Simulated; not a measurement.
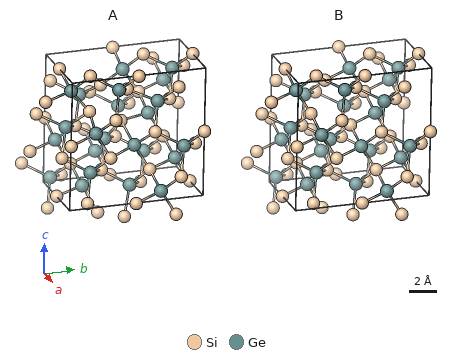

Two geometries of a defect cell of composition Si24Ge23, drawn at one scale. One is the start of a relaxation, the other its converged end. The picture is a ball-and-stick view of the cell of the calculation (origin shifted), seen slightly off an axis.

Theory: DFT PBE, scalar-relativistic, plane waves, PAW. (plane-wave cutoff 420 eV; k-point mesh 2 × 2 × 2; occupations gaussian; smearing width 0.02 eV; mesh shifted by (0.5, 0.5, 0.5); no spin polarisation; atoms relaxed in a fixed cell; force threshold 0.025 eV/Å; at most 45 steps)

Which geometry has the lower energy?

Answer. Structure A is the relaxed one. Case: Ge vacancy (site b), charge +0, atoms relaxed at the host's cell. The largest moves, 0.47 Å, are those of Si atoms. Largest moves by element: Si 0.47 Å, Ge 0.13 Å. The cell stays as it was. Among the contacts that change: Ge–Si 2.419 → 2.516 Å, Ge–Si 2.437 → 2.506 Å, Ge–Si 2.419 → 2.475 Å, Ge–Si 2.419 → 2.446 Å. Bond angles that change, for instance: Ge–Si–Ge 109.2° → 97.6°, Si–Ge–Si 109.2° → 119.9°, Ge–Si–Ge 109.8° → 99.7°. The energy falls by 0.458 eV per cell of the calculation in 5 geometry steps. The largest force component goes from 0.53 to 0.015 eV/Å. The run took 3 min on 4 threads of Arm Neoverse V2, on a shared host, peak memory 2.6 GiB.
